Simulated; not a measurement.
System: BP, space group P6_3mc (No. 186).

Starting cell:
```xyz
4
Lattice="3.1883 0.0000 0.0000 -1.5942 2.7612 0.0000 0.0000 0.0000 5.2901" Properties=species:S:1:pos:R:3 pbc="T T T"
B     1.5942    0.9204    2.6472
B     0.0000    1.8408    0.0022
P     1.5942    0.9204    4.6267
P     0.0000    1.8408    1.9816
```

Computed with an electronic-structure code: all atoms of one element of a crystal moved along a line, all else fixed, by plane-wave density functional theory with PAW datasets, free energies less that of the undisturbed cell; scalar-relativistic. Level: LDA, no spin polarisation.

wave cutoff 420 eV; k mesh 12×12×6; occupations Gaussian; smearing width 0.05 eV; k shift (0, 0, 0) (mesh steps); start as given; moved element B; direction (0, 0, 1) (Cartesian unit vector).

What does the calculation give for the energy change against displacement? The displacement takes the values −0.1000, −0.0750, −0.0500, −0.0250, 0.0000, 0.0250, 0.0500, 0.0750, 0.0875, 0.1000 Å.

The energy rises on both sides of the starting structure, which is therefore a minimum along this path. The energy change is 0.1605 eV/cell at displacement −0.1000 Å and 0.2019 eV/cell at 0.1000 Å; the lowest computed point is at displacement 0.0000 Å (0.0000 eV/cell), in a single well. The harmonic force constant k (E = k x²/2 near the start) is 36.2 eV/Å².

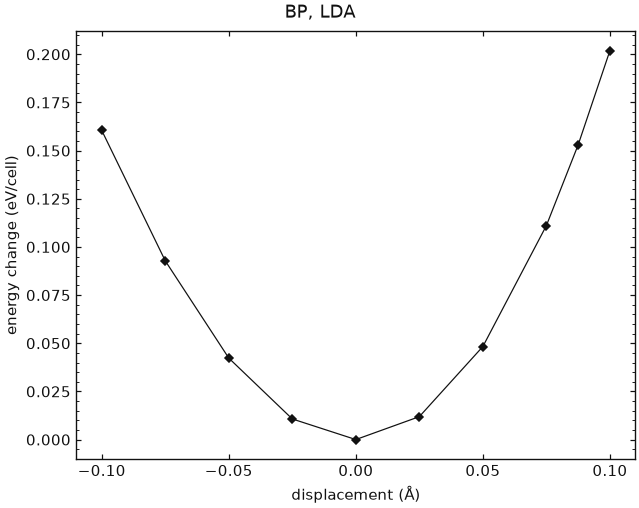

Note: gap closes along the scan on a mesh chosen for the insulator; reference crystal is not relaxed.

Time and hardware: 10 of the runs behind this (LDA single point; inputs of 4 atoms) took 2.3 to 3.3 s of wall time each (median 2.7 s), on one thread (processor not recorded). Launch command: `dft run input.yaml --threads 1 --pin off --max-ram 1228MiB --backend cpu --events-out ev --progress --plain --runs-dir out`. The program was a development build.
